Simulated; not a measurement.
Run report: BN, single-point calculation (part 2 of 2)

BN (slab, 36 atoms in the cell); DFT PBE+D3(BJ), scalar-relativistic, plane waves, PAW, no spin polarisation; cutoff 420 eV, 3×3×1 k-mesh, Gaussian smearing of 0.05 eV. The structure derives from an entry of the Crystallography Open Database. It belongs to a series of runs on one base structure; here: the slab at its places in the relaxed adsorbed structure.

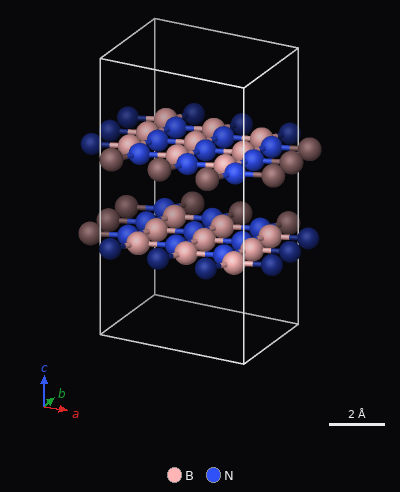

Fig. 1: The structure as given in the input (ball-and-stick view of the cell of the calculation, with the vacuum cut short, seen slightly off an axis; neighbours outside the cell are drawn fainter).

### Output, continued
```
  k-point 0: bands = ["-20.5885", "-20.4499", "-18.6339", "-18.6319", "-18.6308", "-18.6305", "-18.6303", "-18.6270", "-18.5341", "-18.5328", "-18.5324", "-18.5318", "-18.5317", "-18.5259", "-16.8677", "-16.8675", "-16.8625", "-16.8567", "-10.8011", "-10.8009", "-10.7251", "-10.7249", "-10.0339", "-10.0339", "-10.0247", "-10.0247", "-9.7593", "-9.7585", "-9.7572", "-9.7561", "-9.7555", "-9.7545", "-9.7220", "-9.7203", "-9.7188", "-9.7179", "-9.7164", "-9.7152", "-8.5980", "-7.5899", "-6.4641", "-6.4628", "-6.4617", "-6.4613", "-6.4600", "-6.4595", "-6.4357", "-6.4343", "-6.4328", "-6.4321", "-6.4293", "-6.4282", "-5.8691", "-5.8656", "-5.8648", "-5.8633", "-5.8620", "-5.8616", "-5.0434", "-5.0415", "-5.0410", "-5.0400", "-5.0391", "-5.0329", "-4.2158", "-4.2148", "-4.1977", "-4.1967", "-2.9067", "-2.9056", "-2.8852", "-2.8829", "1.8119", "1.8122", "1.8577", "1.8579", "1.9309", "2.4130", "3.0589", "3.7513", "4.0008", "4.0066", "4.0114", "4.0177", "4.0207", "4.0319", "4.0384", "4.3755", "4.3819", "4.3942", "4.4019", "4.4058", "4.4099", "5.2105", "5.2121", "5.2124", "5.2126", "5.2139", "5.2150", "5.3116", "5.5537", "6.0774", "6.0785", "6.0795", "6.0804", "6.0822", "6.0833", "6.5559"]
  k-point 1: bands = ["-20.3504", "-20.2156", "-19.6612", "-19.5385", "-19.0173", "-19.0153", "-18.9080", "-18.9058", "-17.9500", "-17.9476", "-17.8735", "-17.8707", "-17.6420", "-17.5864", "-17.2159", "-17.2133", "-17.1747", "-17.1711", "-11.4957", "-11.4542", "-11.0271", "-11.0232", "-10.9909", "-10.9868", "-10.6799", "-10.6774", "-10.6442", "-10.6414", "-8.9912", "-8.9907", "-8.9597", "-8.9588", "-8.6499", "-8.6481", "-8.6264", "-8.6236", "-8.2739", "-7.4164", "-7.4154", "-7.4077", "-7.3837", "-7.3825", "-7.3641", "-7.2821", "-7.2558", "-6.9519", "-6.9213", "-6.6489", "-6.6470", "-6.6193", "-6.6167", "-6.4150", "-6.4124", "-6.3782", "-5.5945", "-5.5689", "-5.5422", "-5.5409", "-5.1714", "-5.1550", "-4.8511", "-4.8469", "-4.6564", "-4.6351", "-4.3505", "-4.1512", "-4.1464", "-3.7539", "-3.6552", "-3.6467", "-3.2069", "-3.1965", "1.9548", "2.0431", "2.0721", "2.3380", "2.3516", "2.3766", "2.6315", "2.7936", "2.8895", "2.9170", "3.3236", "3.3497", "3.4544", "3.4772", "3.8746", "4.1384", "4.4056", "4.5883", "4.5892", "4.6161", "4.6213", "4.6254", "5.0990", "5.1095", "5.2547", "5.3493", "5.6229", "5.8082", "5.8097", "5.8211", "5.8269", "5.9289", "6.1485", "6.6044", "6.6047", "6.6382"]
  k-point 2: bands = ["-20.3504", "-20.2157", "-19.6612", "-19.5386", "-19.0175", "-19.0154", "-18.9078", "-18.9055", "-17.9502", "-17.9479", "-17.8732", "-17.8704", "-17.6400", "-17.5887", "-17.2162", "-17.2137", "-17.1742", "-17.1708", "-11.4901", "-11.4600", "-11.0288", "-11.0269", "-10.9868", "-10.9850", "-10.6814", "-10.6800", "-10.6412", "-10.6397", "-8.9926", "-8.9921", "-8.9584", "-8.9577", "-8.6500", "-8.6487", "-8.6253", "-8.6231", "-8.2739", "-7.4170", "-7.4160", "-7.4082", "-7.3835", "-7.3824", "-7.3662", "-7.2824", "-7.2537", "-6.9516", "-6.9207", "-6.6479", "-6.6461", "-6.6205", "-6.6182", "-6.4158", "-6.4133", "-6.3783", "-5.5940", "-5.5681", "-5.5417", "-5.5401", "-5.1713", "-5.1563", "-4.8520", "-4.8494", "-4.6558", "-4.6344", "-4.3388", "-4.1478", "-4.1452", "-3.7694", "-3.6555", "-3.6514", "-3.2009", "-3.1960", "2.0120", "2.0284", "2.0437", "2.3382", "2.3787", "2.3924", "2.5759", "2.7936", "2.8729", "2.8866", "3.3542", "3.3674", "3.4544", "3.4773", "3.8735", "4.1384", "4.4056", "4.5882", "4.5886", "4.6187", "4.6236", "4.6254", "5.0955", "5.1033", "5.2541", "5.3511", "5.6231", "5.8079", "5.8090", "5.8234", "5.8267", "5.9288", "6.1551", "6.6038", "6.6043", "6.6402"]
  k-point 4: bands = ["-20.3504", "-20.2157", "-19.6612", "-19.5386", "-19.0173", "-19.0154", "-18.9078", "-18.9058", "-17.9500", "-17.9477", "-17.8734", "-17.8706", "-17.6414", "-17.5871", "-17.2162", "-17.2132", "-17.1747", "-17.1709", "-11.4937", "-11.4561", "-11.0289", "-11.0231", "-10.9909", "-10.9850", "-10.6813", "-10.6774", "-10.6441", "-10.6399", "-8.9918", "-8.9910", "-8.9595", "-8.9582", "-8.6504", "-8.6479", "-8.6264", "-8.6231", "-8.2739", "-7.4167", "-7.4156", "-7.4077", "-7.3837", "-7.3823", "-7.3649", "-7.2822", "-7.2550", "-6.9518", "-6.9212", "-6.6487", "-6.6465", "-6.6198", "-6.6170", "-6.4151", "-6.4128", "-6.3782", "-5.5943", "-5.5686", "-5.5424", "-5.5405", "-5.1713", "-5.1554", "-4.8521", "-4.8468", "-4.6562", "-4.6350", "-4.3470", "-4.1514", "-4.1447", "-3.7586", "-3.6577", "-3.6457", "-3.2083", "-3.1932", "1.9729", "2.0288", "2.0735", "2.3381", "2.3511", "2.3900", "2.6139", "2.7936", "2.8752", "2.9164", "3.3247", "3.3640", "3.4544", "3.4772", "3.8742", "4.1384", "4.4056", "4.5880", "4.5893", "4.6164", "4.6225", "4.6254", "5.0949", "5.1095", "5.2545", "5.3499", "5.6230", "5.8076", "5.8098", "5.8205", "5.8295", "5.9288", "6.1508", "6.6043", "6.6047", "6.6388"]
```

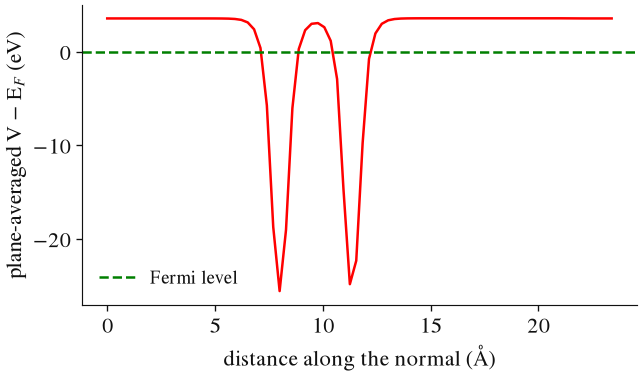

Fig. 2: Plane average of the electrostatic potential energy of an electron across the cell, from the Fermi level. The vacuum level lies 3.58 eV above the Fermi level.

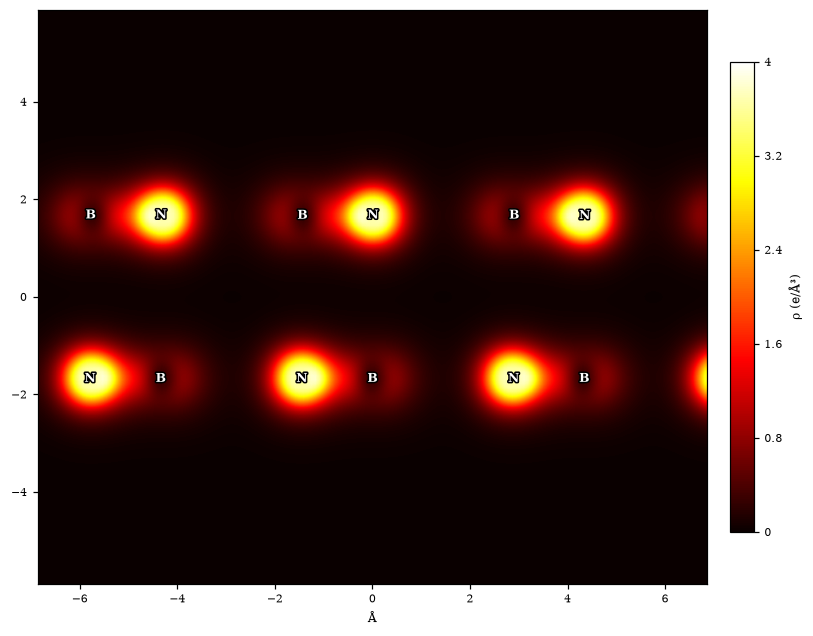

Fig. 3: Valence pseudo-density on the (110) plane of the calculation cell, a cut from vacuum to vacuum. The section cuts through B and N sites. B–N (1.45 Å): ρ is about 1.8 e/Å³ halfway. The density dies away to nearly zero in the vacuum. The plotted fields are those of the smooth pseudo-waves, so they aren't physical inside the PAW spheres.

### Results in brief

| quantity | value |
| --- | --- |
| outcome | converged |
| electrons treated | 144 |
| free energy | −9767.3086 eV |
| vacuum level above the Fermi level, top face | 3.58 eV |
| vacuum level above the Fermi level, bottom face | 3.57 eV |
| Fermi energy | −0.611 eV |
| gap on the k-point mesh | 4.55 eV |
| vacuum level above the Fermi level (upper face) | 3.58 eV |
| largest force (length of the vector) | 0.062 eV/Å |
| wall time | 23 s (CPU time 87 s) |
| peak memory | 2.6 GiB |

Hardware: 4 threads of Arm Neoverse V2. The host was shared, and the program was a development build.
